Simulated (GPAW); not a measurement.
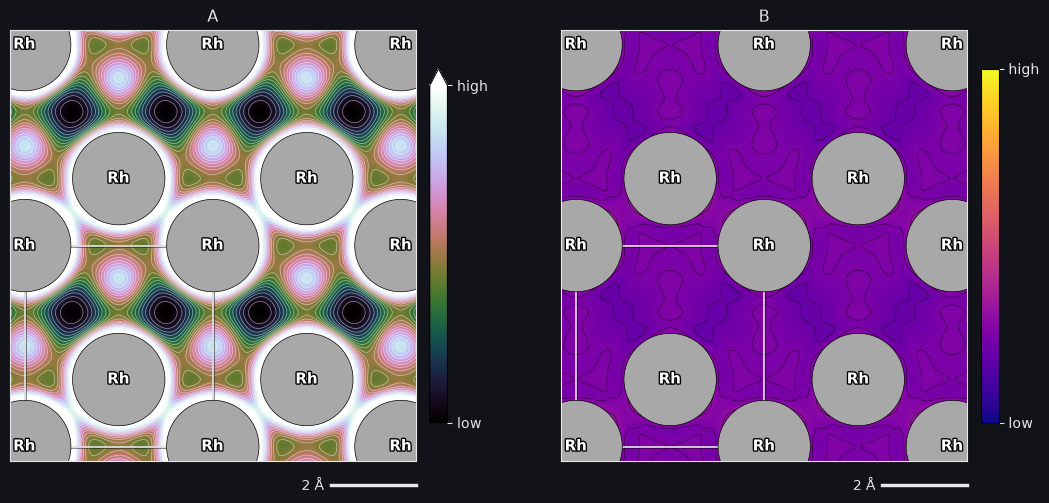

Rh: 2 fields on the (110) plane of the conventional cell, with unlabelled colour scales. Grey discs cover the atomic cores.

Space group P6₃/mmc; a structure from a database of computed crystals, not necessarily the ambient phase; computed pressure about −12 GPa in this cell.

All numbers below come from GPAW 26.7.0, Kohn-Sham DFT of a periodic cell, PBEsol, PAW data sets made by gpaw-setup for the functional.

Question: The panels show electron localisation function and valence pseudo-density in some order. Assign them.

Answer: Panel A: valence pseudo-density. Panel B: electron localisation function. From the grid: Rh–Rh (2.72 Å): ρ is about 0.35 e/Å³ halfway; the ELF is about 0.25 at the midpoint: no localised pair shows between them.

Timing: the PBEsol single point behind this (2 atoms in its input) took 32 s on one thread of Arm Neoverse V2. The host was shared, so the time is rough.
